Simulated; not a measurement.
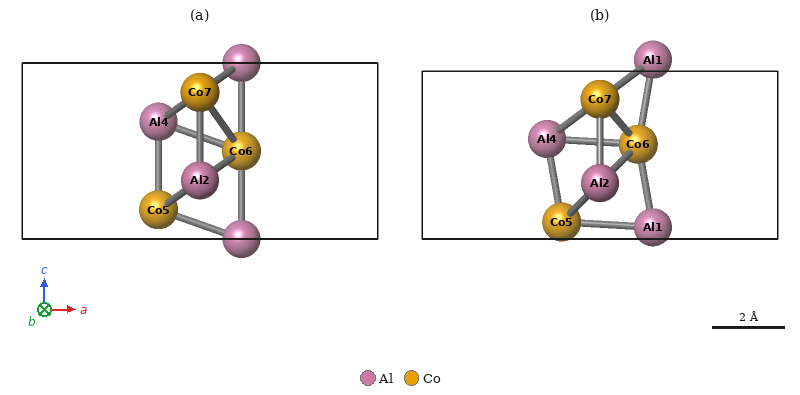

The structure of a wire of composition AlCo before (left) and after (right) a relaxation, at one scale.

Style: ball-and-stick. Shown: the cell of the calculation, with the vacuum cut short, along the b axis.

Case: wire along [1 1 1], 8 atoms a period.

These are results of DFT PBE, scalar-relativistic, plane waves, PAW, not measurements. Settings: plane-wave cutoff 420 eV; k-point mesh 1 × 1 × 11; occupations gaussian; smearing width 0.05 eV; no spin polarisation; cell relaxed at fixed a, b, alpha, beta, gamma; force threshold 0.02 eV/Å; at most 45 steps.

> What changed between the two?

Over 6 accepted moves (7 points after the start) the energy falls by 1.182 eV per cell of the calculation. The largest force component goes from 1.4 to 0.016 eV/Å. The SCF was repeated once at an unchanged geometry on a basis and grid sized afresh for the cell, which shifted the energy by 2.3 meV per cell of the calculation at most. The largest moves relative to the structure's centre, 0.46 Å, are those of Al atoms. By element the largest moves are Al 0.46 Å, Co 0.42 Å. Along the periodic axis the drawn cell goes c 4.940 → 4.707 Å (−4.7 %). Near-neighbour distances that change, for instance: Co–Co 2.852 → 2.299 Å, Al–Co 2.470 → 2.367 Å, Al–Co 2.470 → 2.566 Å, Al–Co 2.470 → 2.411 Å. Among the angles between lasting bonds that change: Co–Al–Co 109.5° → 81.2°, Al–Co–Al 70.5° → 98.8°, Co–Al–Co 109.5° → 83.5°.

Limits of the set-up: the k-point mesh may be coarse for a cell with partly filled bands.

Timing: the PBE cell relaxation behind this (8 atoms in its input) took 28 s of wall time on 4 threads of Intel Xeon 6975P-C (Granite Rapids), with a peak memory of 1.3 GiB. Command: `dft run input.yaml --threads 4 --pin off --max-ram 11264MiB --backend cpu --events-out ev --progress --plain --runs-dir out`. The host was shared, and the program was a development build.
